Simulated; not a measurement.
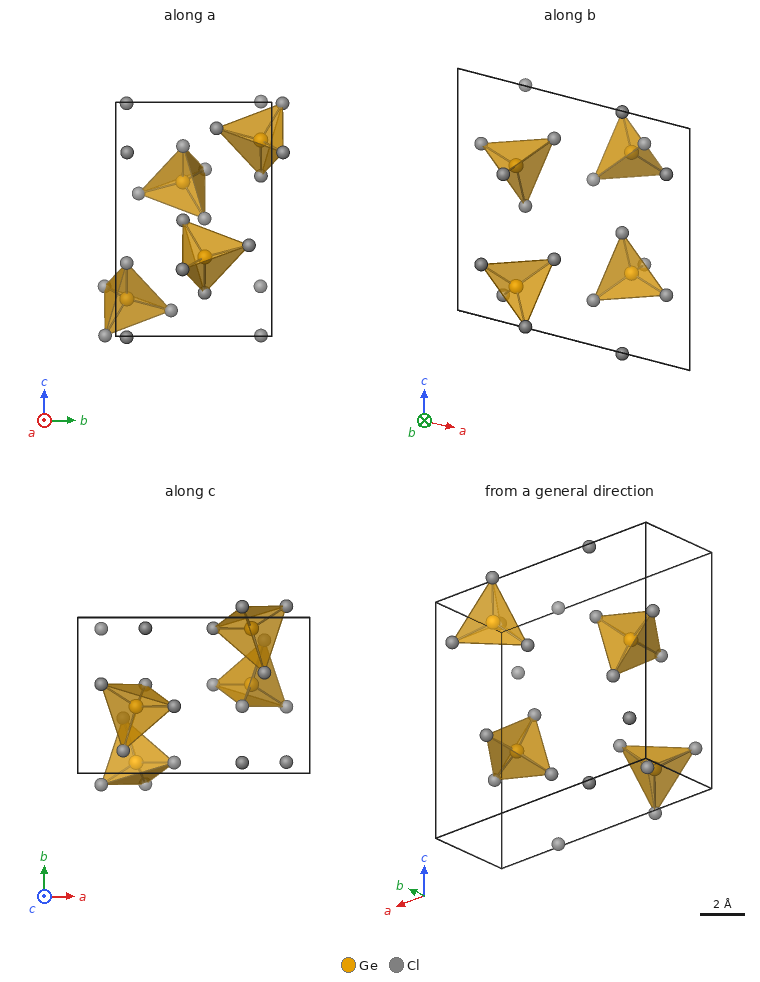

Drawn in the polyhedral manner and seen along the a axis, along the b axis, along the c axis and from a general direction. Thin lines show the conventional unit cell, with boundary atoms drawn in all their periodic places. A few atoms beyond the faces are included.

The lattice constants are a = 10.95 Å, b = 7.12 Å, c = 11.04 Å, α = 90.00°, β = 104.58°, γ = 90.00°.

Contacts drawn as bonds: Cl–Ge up to 2.70 Å (cut-off distances).

The composition is GeCl4.

**Name the space group.**

P2_1/c (No. 14), with Ge on 4e, Cl on 4e, Cl on 4e, Cl on 4e and Cl on 4e.

**What lies around Cl?**

One Ge at about 2.1 Å.

**Describe the environment of the Ge atoms.**

Each Ge has four Cl in a tetrahedral arrangement at about 2.1 Å.

**Does the bonding give isolated units, chains, sheets or a framework?**

The bonds build separate GeCl4 groups.

**Identify the polyhedra and their connectivity.**

The polyhedra are GeCl4 tetrahedra; they share no atoms with one another.

The cell started as a structure listed in the Materials Project. What is shown is the relaxed result from DFT PBE, scalar-relativistic, plane waves, PAW.

Run time: the PBE cell relaxation behind this (20 atoms in its input) needed 9.1 min (wall time) on 4 threads of Intel Xeon Platinum 8488C (Sapphire Rapids), with a peak memory of 3.2 GiB. The host was shared with other jobs. The program was a development build.
